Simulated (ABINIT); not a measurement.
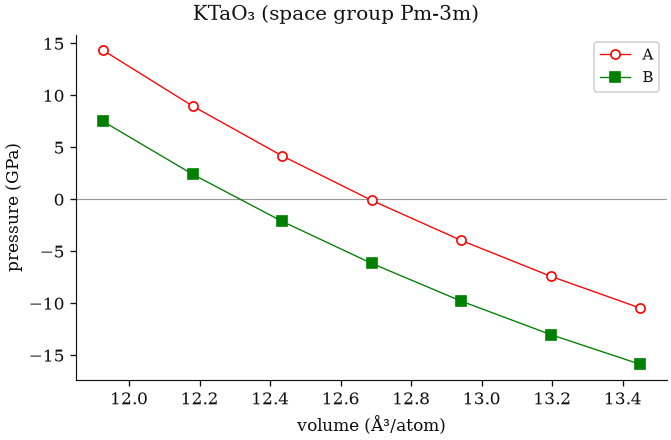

Plotted: pressure against volume, with one curve for each functional, for KTaO₃ (space group Pm-3m). The labels are replaced by letters. In alphabetical order the cases are: LDA; PBEsol.

Calculation (ABINIT 10.8.3): plane-wave DFT, no spin polarisation; energies at scaled volumes of the given cell, shape and fractions fixed, counted from the fit's minimum, third-order Birch-Murnaghan fit. All runs: no spin polarisation.

- k mesh: 7×7×7
- occupations: Fermi–Dirac
- smearing width: 0.05 eV
- wave cutoff: 625.9 eV

Which letter stands for which functional?

Answer. A: PBEsol; B: LDA.

Keep in mind: pressures at fixed basis lie under the slope of the energies.

Of two timed runs behind this (inputs of 5 atoms), the shorter took 5.3 min of wall time and the longer 8.1 min, on one thread of Intel Xeon Platinum 8488C (Sapphire Rapids). The hosts were shared, so the times are rough.
